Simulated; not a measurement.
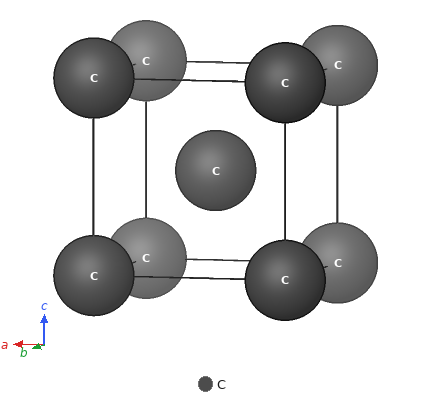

Spheres-only representation of a periodic structure, projected from a general direction. Lines trace the edges of the conventional unit cell.

C, space group Im-3m (No. 229), a = 2.82 Å, b = 2.82 Å, c = 2.82 Å, α = 90.00°, β = 90.00°, γ = 90.00°.

Setup: DFT PBE, scalar-relativistic, plane waves, PAW; 420 eV cutoff, k-points about 0.16 Å⁻¹ apart, Gaussian smearing of 0.1 eV, no spin polarisation.

Question: Classify it as metallic or gapped, with the value.

Answer: No gap: in this calculation bands cross the Fermi level.

Question: Which way would the volume go on relaxing?

Answer: The computed pressure is -31.2 GPa (stretched: it would shrink).

Starting structure: a structure listed in the Materials Project, with elements exchanged, so it need not be a known form of the compound. The cell was then strained or its atoms displaced on purpose. It was run through an electronic-structure code as a DFT input.

At this level of theory the cell isn't at rest (stretched, at -31 GPa), so its distances can differ from those at equilibrium, the more so the softer the solid.

The PBE single point behind this needed 0.44 s of wall time on one thread (processor not recorded). The program was a development build.
